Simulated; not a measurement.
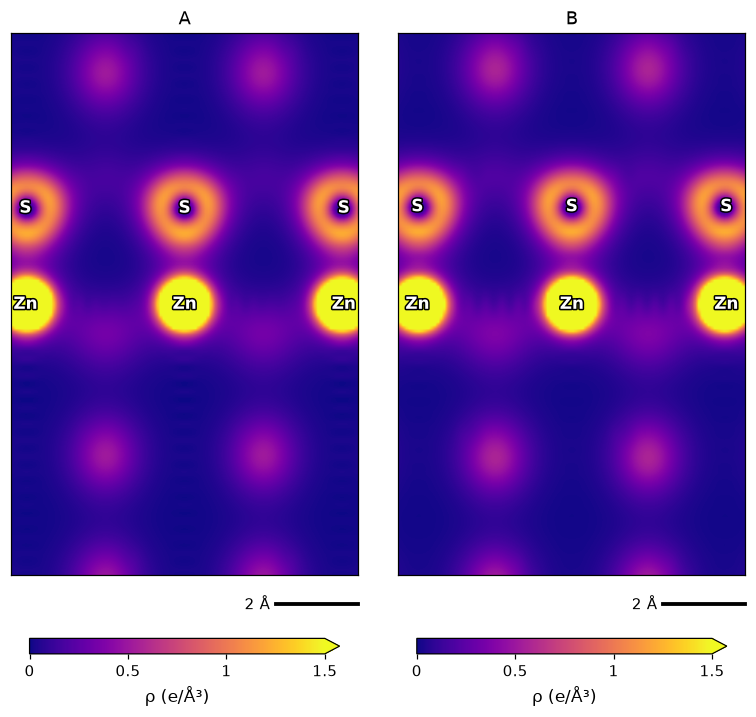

ZnS. The valence electron density of two cells that differ in size and shape, on the (100) plane of each (indices in the axes of the calculation cell), at one length scale and on one colour scale: A has 20.2 Å³ an atom and B 19.3.

Space group P6₃mc.

The calculation used DFT r2SCAN, scalar-relativistic, plane waves, PAW.

Core electrons are frozen (PAW), and the valence fields are smoothed inside the atomic spheres.

The larger cell:

```xyz
8
Lattice="3.8659 0.0000 0.0000 -1.9329 3.3479 0.0000 0.0000 0.0000 12.4665" Properties=species:S:1:pos:R:3 pbc="T T T"
Zn    0.0000    0.0000    0.0014
Zn    0.0000    0.0000    6.2346
Zn    0.0000    2.2320    3.1175
Zn    1.9330    1.1160    9.3507
S     0.0000    0.0000    2.3342
S     0.0000    0.0000    8.5675
S     0.0000    2.2320    5.4551
S     1.9330    1.1160   11.6883
```

The smaller cell: a = 3.752 Å, b = 3.752 Å, c = 12.653 Å, α = 90.00°, β = 90.00°, γ = 120.00°.

> What does the compression do to the bonding and the properties?

From the larger cell to the smaller, one Zn–S contact goes from 2.34 to 2.37 Å, and the density at its midpoint from 0.52 to 0.47 e/Å³; the pressure goes from −2.2 to 1.3 GPa; the Kohn–Sham gap goes from 2.6 eV to 2.7 eV.

Of two timed runs behind this (r2SCAN single point; inputs of 8 atoms), the shorter took 5.9 s of wall time and the longer 6.3 s, on 2 threads of Intel Xeon 6975P-C (Granite Rapids). Launch command: `dft run input.yaml --threads 2 --pin off --max-ram 5120MiB --backend cpu --events-out ev --progress --plain --runs-dir out`. The hosts were shared, and the program was a development build.
